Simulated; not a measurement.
Start from this file.

```
CELL_PARAMETERS angstrom
3.96145 0.00000 0.00000
-1.98073 3.43072 0.00000
0.00000 0.00000 6.50448
ATOMIC_POSITIONS crystal
Cu 0.33333 0.66667 0.00000
Cu 0.66667 0.33333 0.50000
Cl 0.33333 0.66667 0.38500
Cl 0.66667 0.33333 0.88500
```

> Say what kind of structure these coordinates give.

Composition: CuCl. Space group P6_3mc (No. 186), lattice primitive hexagonal. Among the common structure types it is wurtzite. With Z = 2, the cell contains 2 Cu, 2 Cl. Around each Cu lie four Cl in a tetrahedral arrangement at 2.41 to 2.50 Å. Cl sits among four Cu in a tetrahedral arrangement at 2.41 to 2.50 Å. The bonds build a three-dimensional framework.

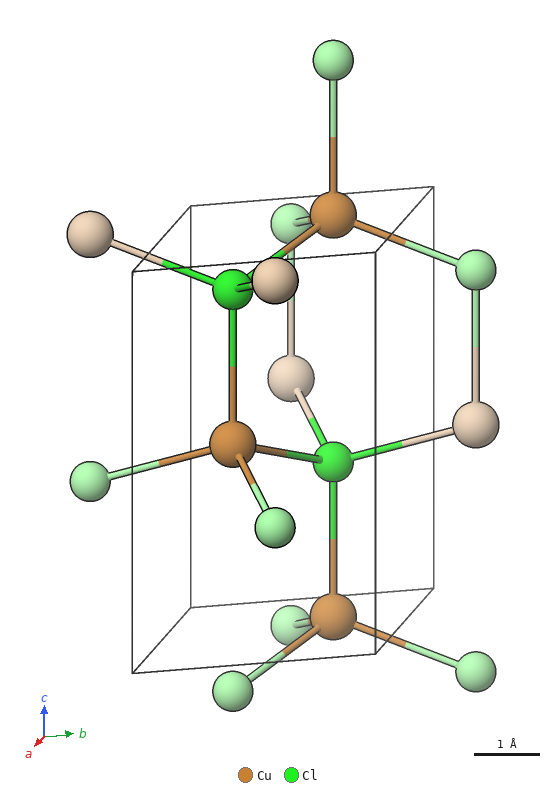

This ball-and-stick model is shown slightly off an axis. The box is the conventional unit cell; atoms on or close to its faces, edges and corners are drawn wherever they repeat. Atoms outside the box are added where they are bonded to one inside, in fainter colours. Colours: copper orange, chlorine green.

The model was built from a structure as deposited in the Crystallography Open Database. The cell was then strained or its atoms displaced on purpose. It went into a calculation with the program.

At this level of theory the run's own cell isn't at rest (stretched, at -7 GPa), so its distances can differ from those at equilibrium, the more so the softer the solid.

Cost: the run behind this (4 atoms in its input) needed 3.5 min of wall time on one thread of Arm Neoverse V1, with a peak memory of 0.66 GiB. Launch command: `dft run input.yaml --threads 1 --pin off --max-ram 4096MiB --backend cpu --events-out ev --progress --plain --runs-dir out`. The host was shared, and the program was a development build.
